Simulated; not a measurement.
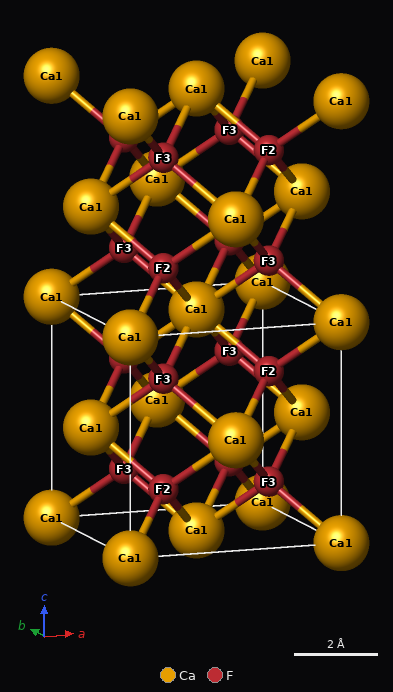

This is crystalline CaF₂ (set up in Fm-3m). The picture is a ball-and-stick view of the conventional cell (4 times the calculation's cell), repeated 1 × 1 × 2 with one cell outlined, seen slightly off an axis. Lengths and directions refer to the drawn axes.

Theory: DFT r2SCAN, scalar-relativistic, plane waves, PAW. Settings: plane-wave cutoff 500 eV; k-point mesh 8 × 8 × 8; occupations gaussian; smearing width 0.02 eV; no spin polarisation.

Change: All lengths are scaled by −2.0 % (volume −6.0 %), the atoms keeping their fractional coordinates. No relaxation follows.

**Predict the response.**

The energy rises by 15.2 meV per atom. Pressure: 0.0 GPa before, 6.4 GPa after. All forces vanish by symmetry. Some distances before and after: Ca–F 2.355 → 2.307 Å. The space group stays Fm-3m (No. 225).

The changed structure in the same view:

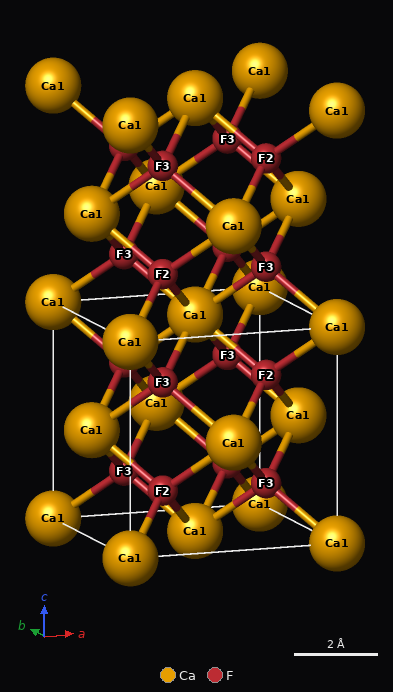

Of two timed runs behind this (r2SCAN single point; inputs of 3 atoms), the shorter needed 1.8 s of wall time and the longer 13 s, on one thread of Intel Xeon Platinum 8488C (Sapphire Rapids). The hosts were shared, and the program was a development build.
